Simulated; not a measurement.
System: BaTiO₃, space group P4mm (No. 99).

The given structure:
```yaml
crystal:
  lattice:
    - [3.98526, 0.00000, 0.00000]
    - [0.00000, 3.98526, 0.00000]
    - [0.00000, 0.00000, 4.20222]
  atoms:
    - { symbol: Ba, position: [0.00000, 0.00000, 0.98930] }
    - { symbol: Ti, position: [0.50000, 0.50000, 0.47205] }
    - { symbol: O, position: [0.50000, 0.50000, 0.04088] }
    - { symbol: O, position: [0.50000, 0.00000, 0.52038] }
    - { symbol: O, position: [0.00000, 0.50000, 0.52038] }
```

Calculation: third-order Birch-Murnaghan fit to density functional energies at scaled volumes of the given relaxed cell, shape and atoms relaxed at each volume; energies count from the fitted minimum; plane waves with PAW datasets, Γ-centred k mesh. Level: PBE, no spin polarisation.

- wave cutoff: 420 eV
- k mesh: 8×8×8
- occupations: Gaussian
- smearing width: 0.02 eV

What does the calculation give for the energy above the minimum, pressure and gap on the k mesh against volume? The volume takes the values 12.547, 12.948, 13.348, 13.749, 14.149 Å³/atom.

A third-order Birch–Murnaghan fit gives V0 = 13.35 Å³/atom, B0 = 82.8 GPa. The energy above the minimum is 16.4 meV/atom at volume 12.547 Å³/atom and 9.3 meV/atom at 14.149 Å³/atom; the lowest computed point is at volume 13.348 Å³/atom (−0.1 meV/atom), and no other minimum shows. The pressure falls from 7.37 GPa at volume 12.547 Å³/atom to −3.09 GPa at 14.149 Å³/atom, and changes sign near 13.35 Å³/atom. The gap on the k mesh stays open and runs from 1.896 eV at volume 12.547 Å³/atom to 1.851 eV at 14.149 Å³/atom, with its least value, 1.837 eV, at 13.749 Å³/atom.

| volume (Å³/atom) | energy above the minimum (meV/atom) | pressure (GPa) | gap on the k mesh (eV) |
| --- | --- | --- | --- |
| 12.547 | 16.4 | 7.37 | 1.896 |
| 12.948 | 3.6 | 3.15 | 1.866 |
| 13.348 | −0.1 | 0.00 | 1.844 |
| 13.749 | 2.7 | −2.06 | 1.837 |
| 14.149 | 9.3 | −3.09 | 1.851 |

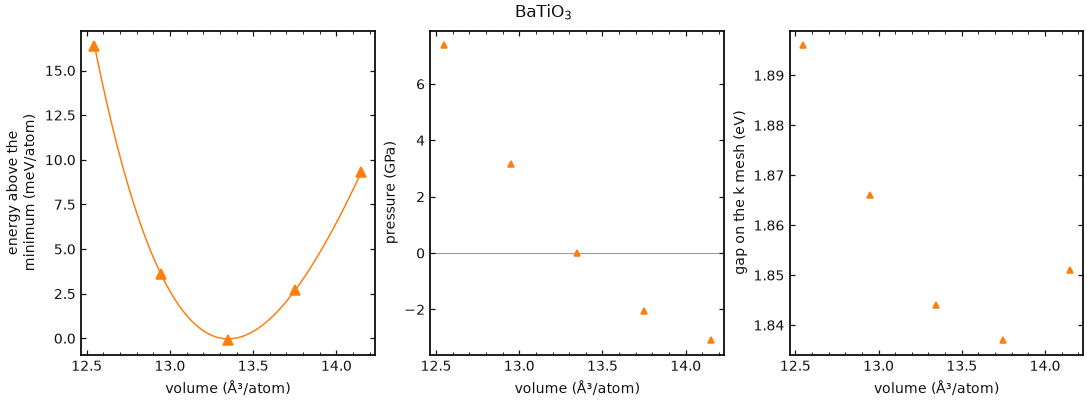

Note: pressure derivative unusual.

Wall times with 5 atoms in the input, where recorded: PBE fixed-volume relaxation (4 runs), 96 s to 2.2 min each on one thread of Intel Xeon Platinum 8259CL (Skylake/Cascade Lake); PBE cell relaxation, 2.1 min on 2 threads of Arm Neoverse V1. Launch command of the longest: `dft run input.yaml --threads 1 --pin off --max-ram 2560MiB --backend cpu --events-out ev --progress --plain --runs-dir out`. The times give a sense of scale, and aren't a controlled comparison. The hosts were shared with other jobs. The program was a development build.
